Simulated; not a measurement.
# What a change does: single-point calculation on Ti3Al

System: Ti3Al (Pm, 4 atoms in the cell).
Method of run 1: DFT LDA, scalar-relativistic, plane waves, PAW, PAW set soft_1, no spin polarisation.

The structure derives from a Materials Project entry. Text and figures count atoms from 1; the logs count them from 0 in places.

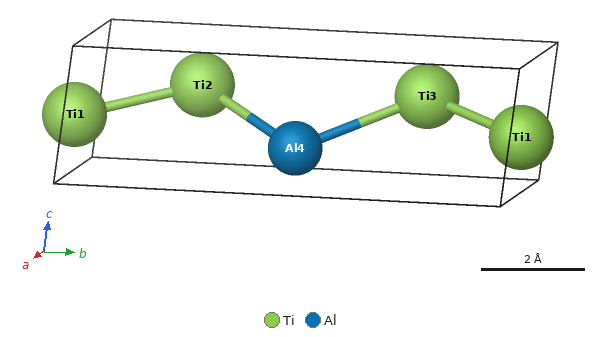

The input geometry (ball-and-stick view of the cell of the calculation, set on other vectors, seen slightly off an axis; atoms are numbered from 1 in the order of the input).

### Input file, run 1
```yaml
crystal:
  lattice:
    - [2.8609400907, 0.0, 0.0]
    - [-1.4304700453, 2.4776467973, 0.0]
    - [0.0, 0.0, 9.0513401041]
  atoms:
    - { symbol: Ti, position: [0.6738043453, 0.4398860511, 0.0] }
    - { symbol: Ti, position: [0.3308605542, 0.629752517, 0.751522362] }
    - { symbol: Ti, position: [0.3308605542, 0.629752517, 0.248477638] }
    - { symbol: Al, position: [0.6627777029, 0.2752780916, 0.5] }
basis:
  ecutwfc: 520.0
kpoints:
  mp_grid: { grid: [15, 15, 6] }
hamiltonian:
  xc: lda
  pseudopotentials: { kind: paw, paw: { folder: soft_1 } }
scf:
  occupations: { method: gaussian, width: 0.15 }
output:
  forces: true
  stress: true
  eigenvalues: true
```

Launched with:
```bash
dft run input.yaml --threads 2 --pin off --max-ram 4096MiB --backend cpu --events-out ev --progress --plain --runs-dir out
```

Hardware: 2 threads of Arm Neoverse N1, 98 GiB of memory available, shared host.

### Output, shortened to warnings, some set-up lines, iterations and results (run 1)
```
Warning: [file] the record states the generating functional pbe (its physics header spells it `PBE`), which answers neither for hamiltonian.xc's functional nor for the lda family's — results may be inconsistent (PPs are generated against a specific XC)
Warning: [file] the record states the generating functional pbe (its physics header spells it `PBE`), which answers neither for hamiltonian.xc's functional nor for the lda family's — results may be inconsistent (PPs are generated against a specific XC)
Basis set: ecut = 520 eV, 1737 PW (Γ)
Symmetry: 2 space group operations
k-points: 452 of 1350 (time reversal used)
Initial density: superposition of atomic densities (chi_scale 0.1, normalization cell, long waves kept (reshape's long-wave potential 0.04 eV rms))
[...]
SCF iter   1: F=—  HF=-7865.284776 eV  |F-HF|=—  |Δ(HF+E_count)|=         —  Δρ=5.40e-2  dr2=8.16e0  ethr=3.10e-3  ⟨swp⟩=4.8  Hψ=40044  notcnv=0
SCF iter   2: F=—  HF=-7864.950309 eV  |F-HF|=—  |Δ(HF+E_count)|=   3.34e-1  Δρ=6.00e-2  dr2=1.42e1  ethr=3.10e-3  ⟨swp⟩=2.2  Hψ=23749  notcnv=0  defer=12
SCF iter   3: F=—  HF=-7864.543859 eV  |F-HF|=—  |Δ(HF+E_count)|=   4.06e-1  Δρ=2.52e-2  dr2=1.96e0  ethr=3.10e-3  ⟨swp⟩=3.7  Hψ=22638  notcnv=0  defer=9
SCF iter   4: F=—  HF=-7864.276954 eV  |F-HF|=—  |Δ(HF+E_count)|=   2.67e-1  Δρ=1.32e-2  dr2=3.09e-1  ethr=3.10e-3  ⟨swp⟩=2.6  Hψ=19264  notcnv=0  defer=25
SCF iter   5: F=—  HF=-7864.251437 eV  |F-HF|=—  |Δ(HF+E_count)|=   2.55e-2  Δρ=4.94e-3  dr2=3.61e-2  ethr=7.93e-4  ⟨swp⟩=2.0  Hψ=13887  notcnv=0  defer=23
SCF iter   6: F=—  HF=-7864.246825 eV  |F-HF|=—  |Δ(HF+E_count)|=   4.61e-3  Δρ=1.19e-3  dr2=2.17e-3  ethr=9.26e-5  ⟨swp⟩=1.6  Hψ=11700  notcnv=0  defer=23
SCF iter   7: F=—  HF=-7864.246627 eV  |F-HF|=—  |Δ(HF+E_count)|=   1.98e-4  Δρ=1.61e-4  dr2=1.17e-5  ethr=5.57e-6  ⟨swp⟩=1.5  Hψ=11250  notcnv=0  defer=23
SCF iter   8: F=—  HF=-7864.246622 eV  |F-HF|=—  |Δ(HF+E_count)|=   5.54e-6  Δρ=3.12e-5  dr2=7.80e-7  ethr=3.00e-8  ⟨swp⟩=2.0  Hψ=13738  notcnv=0  defer=22
SCF iter   9: F=-7864.246622 eV  HF=-7864.246622 eV  |F-HF|=4.92e-9  |Δ(HF+E_count)|=   1.96e-7  Δρ=4.25e-6  dr2=7.04e-9  ethr=2.56e-10  ⟨swp⟩=5.8  Hψ=45390  notcnv=0
SCF 1 converged in 9 iterations: F = -7864.246622 eV  dr2 = 7.04e-9
SCF converged after 9 iterations
Free energy (F): -7864.246622 eV
Harris-Foulkes:  -7864.246622 eV  (|F-HF|=4.92e-9)
Internal energy: -7864.197458 eV  (E = F + TS)
E sigma→0 (E₀):  -7864.222040 eV
Entropy (-TS):   -0.049164 eV (-12.291 meV/atom)
Fermi energy:    12.354426 eV
--- Per-component energies (eV) ---
  E_band       = -466.403866
  E_kinetic    = 870.812327
  E_local      = -3663.940352  (includes V_loc(G=0)·N_el)
  E_nonlocal   = 206.682194
  E_hartree    = 1558.404485
  E_xc         = -384.325363
  E_vxc        = -466.597381  (∫ρ·V_xc dr)
  E_paw        = -3427.949332  (= ΣΔE_a)
  E_vpaw       = -530.167735  (= ΣTr[D̂ρ^β])
  E_aug_tail   = -0.000082  (compensation charges beyond the density's cutoff)
  E_ewald      = -3024.914904
  E_core_change = 1.033569  (= ΣΔE_core)
  E_smearing   = -0.049164  (= −TS)
  E_closure    = 0.000000  (closes the sum)
  Σ components = -7864.246622   (vs F -7864.246622, Δ=0.00e0)
--- Forces (eV/Å), atoms counted from 1 ---
  atom   1  Ti     0.26441342    -0.31627544     0.00000000
  atom   2  Ti    -0.11835717     0.09957828     0.00043483
  atom   3  Ti    -0.11835717     0.09957828    -0.00043483
  atom   4  Al    -0.02770208     0.11712447     0.00000000
  max |Σ_I F_I| component: 5.60e-6 eV/Å
--- Stress (GPa, compression-positive) ---
        0.354937      -1.025855       0.000000
       -1.025855      -1.996339       0.000000
        0.000000       0.000000      -0.198518
  P = ⅓ Tr σ = -0.6133 GPa (-6.133 kbar)
```

For run 2 the input was changed thus:
```diff
-basis:
-  ecutwfc: 520.0
+  dispersion: d4
```

Predict how the results change.

The total energies belong to different models, so their difference says nothing on which is more stable or more accurate. The pressure goes from −0.61 to −3.06 GPa. The number of SCF iterations is the same. The plane waves at Γ go from 1737 to 1255.

### Output, shortened to warnings, some set-up lines, iterations and results (run 2)
```
Warning: [file] the record states the generating functional pbe (its physics header spells it `PBE`), which answers neither for hamiltonian.xc's functional nor for the lda family's — results may be inconsistent (PPs are generated against a specific XC)
Warning: [file] the record states the generating functional pbe (its physics header spells it `PBE`), which answers neither for hamiltonian.xc's functional nor for the lda family's — results may be inconsistent (PPs are generated against a specific XC)
Warning: the engine holds no damping parameters fitted to this dispersion correction and functional, so the run takes those fitted to pbe (hamiltonian.dispersion, under Limitations)
Basis set: ecut = 420 eV, 1255 PW (Γ)
Symmetry: 2 space group operations
k-points: 452 of 1350 (time reversal used)
Initial density: superposition of atomic densities (chi_scale 0.1, normalization cell, long waves kept (reshape's long-wave potential 0.04 eV rms))
[...]
SCF iter   1: F=—  HF=-7866.282078 eV  |F-HF|=—  |Δ(HF+E_count)|=         —  Δρ=5.40e-2  dr2=8.16e0  ethr=3.10e-3  ⟨swp⟩=4.6  Hψ=39612  notcnv=0
SCF iter   2: F=—  HF=-7865.947422 eV  |F-HF|=—  |Δ(HF+E_count)|=   3.35e-1  Δρ=6.00e-2  dr2=1.42e1  ethr=3.10e-3  ⟨swp⟩=2.1  Hψ=23742  notcnv=0  defer=12
SCF iter   3: F=—  HF=-7865.540927 eV  |F-HF|=—  |Δ(HF+E_count)|=   4.06e-1  Δρ=2.52e-2  dr2=1.96e0  ethr=3.10e-3  ⟨swp⟩=3.5  Hψ=22465  notcnv=0  defer=9
SCF iter   4: F=—  HF=-7865.274188 eV  |F-HF|=—  |Δ(HF+E_count)|=   2.67e-1  Δρ=1.32e-2  dr2=3.09e-1  ethr=3.10e-3  ⟨swp⟩=2.5  Hψ=19144  notcnv=0  defer=25
SCF iter   5: F=—  HF=-7865.248627 eV  |F-HF|=—  |Δ(HF+E_count)|=   2.56e-2  Δρ=4.94e-3  dr2=3.61e-2  ethr=7.92e-4  ⟨swp⟩=1.6  Hψ=13317  notcnv=0  defer=23
SCF iter   6: F=—  HF=-7865.243990 eV  |F-HF|=—  |Δ(HF+E_count)|=   4.64e-3  Δρ=1.19e-3  dr2=2.17e-3  ethr=9.26e-5  ⟨swp⟩=1.6  Hψ=11703  notcnv=0  defer=23
SCF iter   7: F=—  HF=-7865.243789 eV  |F-HF|=—  |Δ(HF+E_count)|=   2.00e-4  Δρ=1.60e-4  dr2=1.17e-5  ethr=5.55e-6  ⟨swp⟩=1.5  Hψ=11229  notcnv=0  defer=23
SCF iter   8: F=—  HF=-7865.243786 eV  |F-HF|=—  |Δ(HF+E_count)|=   3.35e-6  Δρ=3.11e-5  dr2=7.81e-7  ethr=2.99e-8  ⟨swp⟩=2.0  Hψ=13702  notcnv=0  defer=22
SCF iter   9: F=-7865.243786 eV  HF=-7865.243786 eV  |F-HF|=4.97e-9  |Δ(HF+E_count)|=   1.98e-7  Δρ=4.12e-6  dr2=7.00e-9  ethr=2.56e-10  ⟨swp⟩=5.8  Hψ=45079  notcnv=0
SCF 1 converged in 9 iterations: F = -7865.243786 eV  dr2 = 7.00e-9
SCF converged after 9 iterations
Free energy (F): -7865.243786 eV
Harris-Foulkes:  -7865.243786 eV  (|F-HF|=4.97e-9)
Internal energy: -7865.194618 eV  (E = F + TS)
E sigma→0 (E₀):  -7865.219202 eV
Entropy (-TS):   -0.049168 eV (-12.292 meV/atom)
Fermi energy:    12.354617 eV
--- Per-component energies (eV) ---
  E_band       = -466.399933
  E_kinetic    = 870.844789
  E_local      = -3663.939473  (includes V_loc(G=0)·N_el)
  E_nonlocal   = 206.645963
  E_hartree    = 1558.401608
  E_xc         = -384.339403
  E_vxc        = -466.616787  (∫ρ·V_xc dr)
  E_paw        = -3427.926553  (= ΣΔE_a)
  E_vpaw       = -530.135461  (= ΣTr[D̂ρ^β])
  E_aug_tail   = -0.000246  (compensation charges beyond the density's cutoff)
  E_ewald      = -3024.914904
  E_disp       = -0.999969  (pairwise vdW)
  E_core_change = 1.033569  (= ΣΔE_core)
  E_smearing   = -0.049168  (= −TS)
  E_closure    = -0.000000  (closes the sum)
  Σ components = -7865.243786   (vs F -7865.243786, Δ=0.00e0)
--- Forces (eV/Å), atoms counted from 1 ---
  atom   1  Ti     0.26434332    -0.31615212     0.00000000
  atom   2  Ti    -0.11835404     0.09957749    -0.01159876
  atom   3  Ti    -0.11835404     0.09957749     0.01159876
  atom   4  Al    -0.02763724     0.11700304     0.00000000
  max |Σ_I F_I| component: 5.90e-6 eV/Å
--- Stress (GPa, compression-positive) ---
       -2.082716      -1.023953       0.000000
       -1.023953      -4.420404       0.000000
        0.000000       0.000000      -2.674917
  P = ⅓ Tr σ = -3.0593 GPa (-30.593 kbar)
```

### The two runs side by side

```tsv
quantity	run 1	run 2
outcome	converged	converged
free energy per atom (eV)	−1966.0617	−1966.3109
energy per atom, smearing taken to zero (eV)	−1966.0555	−1966.3048
gap on the mesh (eV)	0.00	0.00
pressure (GPa)	−0.61	−3.06
largest force (eV/Å)	0.412	0.412
SCF iterations	9	9
irreducible k-points	452	452
plane waves at Γ	1737	1255
wall time (shared host)	79 s	62 s
```

For run 1: Warnings: the PAW datasets were made with another functional. For run 2: Warnings: the PAW datasets were made with another functional; the dispersion correction has no parameters fitted for this combination and takes those fitted for PBE.
